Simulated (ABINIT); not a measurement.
**W: single-point calculation**

System: W (Im-3m, 1 atom in the cell).
Method: Kohn-Sham DFT of a periodic cell, PBE, JTH PAW PBE v2.0, no spin polarisation (ABINIT 10.8.3).

The structure derives from an entry of the Crystallography Open Database.

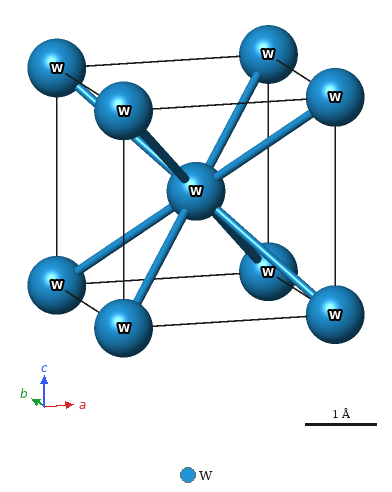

*The structure as given in the input (ball-and-stick view of the cell 2 times as large as that of the calculation, set on its symmetry axes, seen slightly off an axis).*

Near neighbours in the crystal (not all of them lie inside the picture): W has 8 W at 2.74 Å.

Results in brief

```json
{"quantity": "outcome", "value": "converged"}
{"quantity": "space group (tolerance 0.01 Å)", "value": "Im-3m (229)"}
{"quantity": "electrons treated", "value": "14"}
{"quantity": "free energy", "value": "−1878.4650 eV"}
{"quantity": "Fermi energy", "value": "9.726 eV"}
{"quantity": "gap on the k-point mesh", "value": "none (metallic)"}
{"quantity": "pressure", "value": "5.33 GPa"}
{"quantity": "largest force (length of the vector)", "value": "under 0.001 eV/Å"}
{"quantity": "hardware", "value": "1 thread of Intel Xeon (Granite Rapids), 16 GiB of memory available, shared host"}
{"quantity": "wall time", "value": "8.3 s"}
{"quantity": "peak memory", "value": "0.09 GiB"}
```

Notes

Spin–orbit coupling is left out, which matters for W. The cell is under a pressure of 5.3 GPa at this level, so it is not at its volume of zero pressure.

The input
```
# Pseudopotentials
pp_dirpath "./"
pseudos "W.GGA_PBE-JTH.xml"

# Structure
structure "poscar:POSCAR"
natom 1

# Plane-wave basis
ecut 435.382180 eV
pawecutdg 32.0

# k points
kptopt 1
ngkpt 12 12 12
nshiftk 1
shiftk 0.0 0.0 0.0

# Exchange and correlation
ixc 11

# Bands and occupations
nband 11
occopt 3
tsmear 0.00183747

# SCF cycle
nstep 100
tolvrs 1.0e-9

# Output
iomode 3
prtwf 0
prtden 0
prteig 0
prtebands 0
```

File POSCAR
```
W
1.0
   -1.5823450000      1.5823450000      1.5823450000
    1.5823450000     -1.5823450000      1.5823450000
    1.5823450000      1.5823450000     -1.5823450000
W
1
Direct
    0.0000000000      0.0000000000      0.0000000000  W
```

Run as:
```bash
abinit run.abi > log 2>&1
```

Log
```
.Version 10.8.3 of ABINIT
 Symmetries : space group Im -3 m (#229); Bravais cI (body-center cubic)
================================================================================
 Values of the parameters that define the memory need of the present run
     intxc =       0    ionmov =       0      iscf =      17    lmnmax =      18
     lnmax =       6     mgfft =      20  mpssoang =       3    mqgrid =    3001
     natom =       1  nloc_mem =       2    nspden =       1   nspinor =       1
    nsppol =       1      nsym =      48    n1xccc =       1    ntypat =       1
    occopt =       3   xclevel =       2
       mpw =         339          nfft =        8000          nkpt =          72
 PAW method is used; the additional fine FFT grid is defined by:
   mgfftf=        30    nfftf =     27000
================================================================================
================================================================================

--------------------------------------------------------------------------------
------------- Echo of variables that govern the present computation ------------
--------------------------------------------------------------------------------
 -outvars: echo values of preprocessed input variables --------
            acell      1.0000000000E+00  1.0000000000E+00  1.0000000000E+00 Bohr
              amu      1.83850000E+02
             ecut      1.60000000E+01 Hartree
                       outvar_i_n : Printing only first  50 k-points.
              ixc          11
                       outvar_i_n : Printing only first  50 k-points.
         kptrlatt       12    0    0      0   12    0      0    0   12
          kptrlen      6.21501126E+01
            natom           1
            nband          11
            ngfft          20      20      20
          ngfftdg          30      30      30
             nkpt          72
            nstep         100
             nsym          48
           ntypat           1
                       prtocc : prtvol=0, do not print more k-points.
           occopt           3
        pawecutdg      3.20000000E+01 Hartree
         pawxcdev           0
           prtden           0
        prtebands           0
           prteig           0
            prtwf           0
            rprim     -2.9901986867E+00  2.9901986867E+00  2.9901986867E+00
                       2.9901986867E+00 -2.9901986867E+00  2.9901986867E+00
                       2.9901986867E+00  2.9901986867E+00 -2.9901986867E+00
          spgroup         229
           tolvrs      1.00000000E-09
           tsmear      1.83747000E-03 Hartree
            typat      1
           useylm           1
                       outvars : Printing only first  50 k-points.
            znucl       74.00000

================================================================================

 chkinp: Checking input parameters for consistency.

================================================================================
== DATASET  1 ==================================================================

--- !DatasetInfo
iteration_state: {dtset: 1, }
dimensions: {natom: 1, nkpt: 72, mband: 11, nsppol: 1, nspinor: 1, nspden: 1, mpw: 339, }
cutoff_energies: {ecut:  16.0, pawecutdg:  32.0, }
electrons: {nelect:   1.40000000E+01, charge:   0.00000000E+00, occopt:   3.00000000E+00, tsmear:   1.83747000E-03, }
meta: {optdriver: 0, ionmov: 0, optcell: 0, iscf: 17, paral_kgb: 0, }
...

 Exchange-correlation functional for the present dataset will be:
  GGA: Perdew-Burke-Ernzerhof functional - ixc=11
  J.P.Perdew, K.Burke, M.Ernzerhof, PRL 77, 3865 (1996)

 Real(R)+Recip(G) space primitive vectors, cartesian coordinates (Bohr,Bohr^-1):
 R(1)= -2.9901987  2.9901987  2.9901987  G(1)=  0.0000000  0.1672130  0.1672130
 R(2)=  2.9901987 -2.9901987  2.9901987  G(2)=  0.1672130  0.0000000  0.1672130
 R(3)=  2.9901987  2.9901987 -2.9901987  G(3)=  0.1672130  0.1672130  0.0000000
 Unit cell volume ucvol=  1.0694491E+02 bohr^3
 Angles (23,13,12)=  1.09471221E+02  1.09471221E+02  1.09471221E+02 degrees

 Coarse grid specifications (used for wave-functions):

 getcut: wavevector=  0.0000  0.0000  0.0000  ngfft=  20  20  20
         ecut(hartree)=     16.000   => boxcut(ratio)=   2.14994

 Fine grid specifications (used for densities):

 getcut: wavevector=  0.0000  0.0000  0.0000  ngfft=  30  30  30
         ecut(hartree)=     32.000   => boxcut(ratio)=   2.27468

 getcut : COMMENT -
  Note that boxcut > 2.2 ; recall that boxcut=Gcut(box)/Gcut(sphere) = 2
  is sufficient for exact treatment of convolution.
  Such a large boxcut is a waste : you could raise ecut
  e.g. ecut=   41.393383 Hartrees makes boxcut=2

--- Pseudopotential description ------------------------------------------------
- pspini: atom type   1  psp file is ./W.GGA_PBE-JTH.xml
 Pseudopotential format is: paw10
 basis_size (lnmax)=  6 (lmn_size= 18), orbitals=   0   0   1   1   2   2
 Spheres core radius: rc_sph= 2.41188978
 Shapefunction is BESSEL type: shapef(r,l)=aa(1,l)*jl(q(1,l)*r)+aa(2,l)*jl(q(2,l)*r)
 Radius for shape functions =  2.10354610
 Compensation charge density is not taken into account in XC energy/potential

   6.59015510E+02                                ecore*ucvol(ha*bohr**3)
--------------------------------------------------------------------------------

================================================================================

--- !BeginCycle
iteration_state: {dtset: 1, }
solver: {iscf: 17, nstep: 100, nline: 4, wfoptalg: 10, }
tolerances: {tolvrs: 1.00E-09, }
...

     iter   Etot(hartree)      deltaE(h)  residm     nres2
 ETOT  1  -67.316201422662    -6.732E+01 1.291E+01 5.598E+00
 ETOT  2  -69.059565697774    -1.743E+00 6.238E-02 6.625E+00
 ETOT  3  -69.040445633909     1.912E-02 2.937E-02 2.061E+00
 ETOT  4  -69.031704073409     8.742E-03 6.479E-03 2.628E-02
 ETOT  5  -69.032631631185    -9.276E-04 1.223E-02 9.466E-02
 ETOT  6  -69.032303525616     3.281E-04 2.926E-03 4.436E-04
 ETOT  7  -69.032318361032    -1.484E-05 3.593E-03 6.061E-04
 ETOT  8  -69.032318868896    -5.079E-07 3.427E-04 5.395E-04
 ETOT  9  -69.032317263250     1.606E-06 1.715E-04 1.093E-04
 ETOT 10  -69.032316844111     4.191E-07 1.151E-04 6.714E-08
 ETOT 11  -69.032316863244    -1.913E-08 5.738E-05 1.353E-07
 ETOT 12  -69.032316862889     3.546E-10 3.575E-05 7.032E-08
 ETOT 13  -69.032316862727     1.621E-10 1.809E-05 3.788E-08
 ETOT 14  -69.032316862561     1.658E-10 1.449E-05 8.008E-09
 ETOT 15  -69.032316862536     2.554E-11 1.152E-05 3.061E-09
 ETOT 16  -69.032316862532     3.723E-12 1.642E-05 2.485E-09
 ETOT 17  -69.032316862530     1.606E-12 1.457E-05 2.414E-09
 ETOT 18  -69.032316862527     3.666E-12 1.846E-05 1.548E-09
 ETOT 19  -69.032316862519     8.043E-12 1.723E-05 1.591E-12

 At SCF step   19       nres2   =  1.59E-12 < tolvrs=  1.00E-09 =>converged.

 Cartesian components of stress tensor (hartree/bohr^3)
  sigma(1 1)= -1.81177689E-04  sigma(3 2)=  0.00000000E+00
  sigma(2 2)= -1.81177689E-04  sigma(3 1)=  0.00000000E+00
  sigma(3 3)= -1.81177689E-04  sigma(2 1)=  0.00000000E+00

--- !ResultsGS
iteration_state: {dtset: 1, }
comment   : Summary of ground state results
lattice_vectors:
- [ -2.9901987,   2.9901987,   2.9901987, ]
- [  2.9901987,  -2.9901987,   2.9901987, ]
- [  2.9901987,   2.9901987,  -2.9901987, ]
lattice_lengths: [   5.17918,    5.17918,    5.17918, ]
lattice_angles: [109.471, 109.471, 109.471, ] # degrees, (23, 13, 12)
lattice_volume:   1.0694491E+02
convergence: {deltae:  8.043E-12, res2:  1.591E-12, residm:  1.723E-05, diffor: null, }
etotal    :  -6.90323169E+01
entropy   :   0.00000000E+00
fermie    :   3.57408113E-01
cartesian_stress_tensor: # hartree/bohr^3
- [ -1.81177689E-04,   0.00000000E+00,   0.00000000E+00, ]
- [  0.00000000E+00,  -1.81177689E-04,   0.00000000E+00, ]
- [  0.00000000E+00,   0.00000000E+00,  -1.81177689E-04, ]
pressure_GPa:   5.3304E+00
xred      :
- [  0.0000E+00,   0.0000E+00,   0.0000E+00,  W]
cartesian_forces: # hartree/bohr
- [ -0.00000000E+00,  -0.00000000E+00,  -0.00000000E+00, ]
force_length_stats: {min:   0.00000000E+00, max:   0.00000000E+00, mean:   0.00000000E+00, }
...

 Integrated electronic density in atomic spheres:
 ------------------------------------------------
 Atom  Sphere_radius  Integrated_density
    1        2.41189         11.75059417

================================================================================

 ----iterations are completed or convergence reached----

 Mean square residual over all n,k,spin=   22.793E-09; max=  17.228E-06
 reduced coordinates (array xred) for    1 atoms
       0.000000000000      0.000000000000      0.000000000000
 rms dE/dt=  0.0000E+00; max dE/dt=  0.0000E+00; dE/dt below (all hartree)
    1       0.000000000000      0.000000000000      0.000000000000

 cartesian coordinates (angstrom) at end:
    1      0.00000000000000     0.00000000000000     0.00000000000000

 cartesian forces (hartree/bohr) at end:
    1     -0.00000000000000    -0.00000000000000    -0.00000000000000
 frms,max,avg= 0.0000000E+00 0.0000000E+00   0.000E+00  0.000E+00  0.000E+00 h/b

 cartesian forces (eV/Angstrom) at end:
    1     -0.00000000000000    -0.00000000000000    -0.00000000000000
 frms,max,avg= 0.0000000E+00 0.0000000E+00   0.000E+00  0.000E+00  0.000E+00 e/A
 length scales=  1.000000000000  1.000000000000  1.000000000000 bohr
              =  0.529177210544  0.529177210544  0.529177210544 angstroms
 Fermi (or HOMO) energy (hartree) =   0.35741   Average Vxc (hartree)=  -0.48854
 Eigenvalues (hartree) for nkpt=  72  k points:
 kpt#   1, nband= 11, wtk=  0.00058, kpt=  0.0000  0.0000  0.0000 (reduced coord)
  -2.36661   -1.02721   -1.02721   -1.02721    0.00591    0.31544    0.31544    0.31544
   0.44360    0.44360    0.90482
      occupation numbers for kpt#   1
   2.00000    2.00000    2.00000    2.00000    2.00000    2.00000    2.00000    2.00000
   0.00000    0.00000    0.00000
 prteigrs : prtvol=0 or 1, do not print more k-points.

--- !EnergyTerms
iteration_state     : {dtset: 1, }
comment             : Components of total free energy in Hartree
kinetic             :  6.78123868914488E+00
hartree             :  9.99496832916684E+00
xc                  : -7.66413620503168E+00
Ewald energy        : -5.96356489015692E+01
psp_core            :  6.16219596828731E+00
local_psp           : -2.81317314328551E+01
PAW spherical_terms :  3.46097013651431E+00
internal            : -6.90321434163426E+01
'-kT*entropy'       : -1.73877272097550E-04
total_energy        : -6.90323172936147E+01
total_energy_eV     : -1.87846504933166E+03
...

--- !EnergyTermsDC
iteration_state     : {dtset: 1, }
comment             : '"Double-counting" decomposition of free energy'
band_energy         : -9.60139823773137E+00
Ewald energy        : -5.96356489015692E+01
psp_core            :  6.16219596828731E+00
xc_dc               : -1.34111107230833E+01
PAW spherical_terms :  7.45381890884992E+00
internal            : -6.90321429852467E+01
'-kT*entropy'       : -1.73877272097550E-04
total_energy_dc     : -6.90323168625188E+01
total_energy_dc_eV  : -1.87846503760095E+03
...

--- !EnergyTermsWithPAWCore
iteration_state     : {dtset: 1, }
comment             : 'Components of total free energy, including PAW core contributions'
Total energy        : -1.61429316387037E+04
Total energy DC     : -1.61429316382726E+04
Total energy (eV)   : -4.39271547963234E+05
Total energy DC (eV): -4.39271547951504E+05
...

 Cartesian components of stress tensor (hartree/bohr^3)
  sigma(1 1)= -1.81177689E-04  sigma(3 2)=  0.00000000E+00
  sigma(2 2)= -1.81177689E-04  sigma(3 1)=  0.00000000E+00
  sigma(3 3)= -1.81177689E-04  sigma(2 1)=  0.00000000E+00

-Cartesian components of stress tensor (GPa)         [Pressure=  5.3304E+00 GPa]
- sigma(1 1)= -5.33043164E+00  sigma(3 2)=  0.00000000E+00
- sigma(2 2)= -5.33043164E+00  sigma(3 1)=  0.00000000E+00
- sigma(3 3)= -5.33043164E+00  sigma(2 1)=  0.00000000E+00

== END DATASET(S) ==============================================================
================================================================================

 -outvars: echo values of variables after computation  --------
            acell      1.0000000000E+00  1.0000000000E+00  1.0000000000E+00 Bohr
           etotal     -6.9032316863E+01
            fcart     -0.0000000000E+00 -0.0000000000E+00 -0.0000000000E+00
            rprim     -2.9901986867E+00  2.9901986867E+00  2.9901986867E+00
                       2.9901986867E+00 -2.9901986867E+00  2.9901986867E+00
                       2.9901986867E+00  2.9901986867E+00 -2.9901986867E+00
           strten     -1.8117768897E-04 -1.8117768897E-04 -1.8117768897E-04
                       0.0000000000E+00  0.0000000000E+00  0.0000000000E+00
 Calculation completed.
```
